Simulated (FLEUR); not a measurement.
```cif
data_structure
_symmetry_space_group_name_H-M 'P 1'
_symmetry_Int_Tables_number 1
_cell_length_a 3.3385
_cell_length_b 3.3385
_cell_length_c 12.5511
_cell_angle_alpha 90.000
_cell_angle_beta 90.000
_cell_angle_gamma 120.000
_cell_volume 121.15
loop_
_atom_site_label
_atom_site_type_symbol
_atom_site_fract_x
_atom_site_fract_y
_atom_site_fract_z
_atom_site_occupancy
Ta1 Ta 0.00000 0.00000 0.75000 1
Ta2 Ta 0.00000 0.00000 0.25000 1
S1 S 0.33333 0.66667 0.37347 1
S2 S 0.66667 0.33333 0.87347 1
S3 S 0.66667 0.33333 0.62653 1
S4 S 0.33333 0.66667 0.12653 1
```

Space group P6₃/mmc; a structure from a database of computed crystals, not necessarily the ambient phase.

Level of theory: FLEUR Kohn-Sham DFT of a periodic cell, PBE, all-electron in FLEUR.

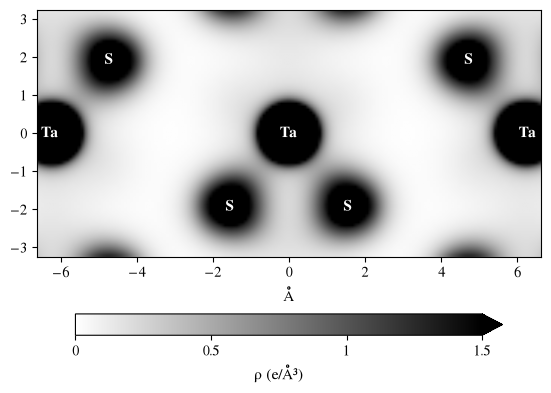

TaS2. Total electron density on the (110) plane of the conventional cell.

> Read the bonding off the picture.

The plane passes through Ta and S nuclei.
Ta–S (2.47 Å): ρ is about 0.55 e/Å³ halfway.
Between the atoms the lowest density in this plane is 0.01 e/Å³.

Run time: the PBE single point behind this (6 atoms in its input) took 44 min on one thread of Arm Neoverse V1. The command was `inpgen -f crystal.txt -profile fastHighL; fleur_MPI`. The host was shared with other jobs.
